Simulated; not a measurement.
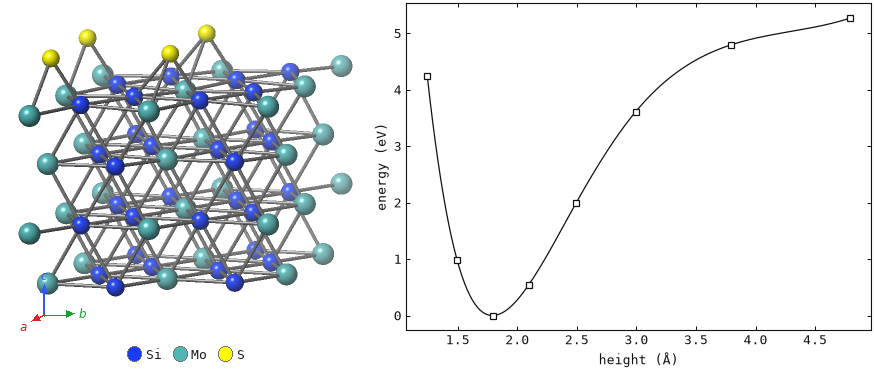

The picture above shows the energy against height for S lifted off a slab of content Si₈Mo₄. The slab (repeated in the plane, vacuum cut away) is drawn beside the plot.

The given structure:
```xyz
13
Lattice="4.5114 0.0000 0.0000 -2.2557 3.9107 0.0000 0.0000 0.0000 25.7672" Properties=species:S:1:pos:R:3 pbc="T T T"
Si    0.0000    1.2901    8.5001
Si    2.2557    2.6206    8.5001
Mo    2.2557    0.0000    8.5001
Si    2.2557    1.2901   10.7557
Si    0.0000    2.6206   10.7557
Mo    0.0000    0.0000   10.7557
Si    0.0000    1.2887   13.0330
Si    2.2557    2.6220   13.0330
Mo    2.2557    0.0000   12.9862
Si    2.2557    1.2720   15.2663
Si    0.0000    2.6387   15.2663
Mo    0.0000    0.0000   15.1702
S     0.5639    4.2050   17.0602
```

Computed with an electronic-structure code: energy and normal force of an adatom against its height over the highest atom of the given rigid slab, above the lowest point of a coarse grid of places, energies count from that point, plane waves with PAW datasets, Γ-centred k mesh. Level: PBEsol, no spin polarisation.

wave cutoff 420 eV; k mesh 9×9×1; occupations Gaussian; smearing width 0.1 eV; boundary dipole corrected; adsorbate S.

From this curve and the settings, what does the calculation give for the force along normal at the same points?

The force along normal goes from 19.5 eV/Å at height 1.244 Å to −0.2 eV/Å at 4.794 Å, not monotonically, with a low of −3.8 eV/Å at 2.494 Å, and changes sign near 1.80 Å.

| height (Å) | force along normal (eV/Å) |
| --- | --- |
| 1.244 | 19.5 |
| 1.494 | 7.6 |
| 1.794 | 0.0 |
| 2.094 | −3.1 |
| 2.494 | −3.8 |
| 2.994 | −2.4 |
| 3.794 | −0.9 |
| 4.794 | −0.2 |

Keep in mind: atoms far too close; no spin polarisation, a magnetic state may lie lower; without spin the lifted atom lies too high; xc potential rough in thin density.

Wall-clock times with 13 atoms in the input: PBEsol single point (7 runs), 35 to 68 s each; PBEsol relaxation, 89 s. They ran on 2 threads of AMD EPYC 9R45 (Zen 5). Launch command: `dft run input.yaml --threads 2 --pin off --max-ram 5120MiB --backend cpu --events-out ev --progress --plain --runs-dir out`. The times give a sense of scale, and aren't a controlled comparison. The hosts were shared, so the times are rough. The program was a development build.
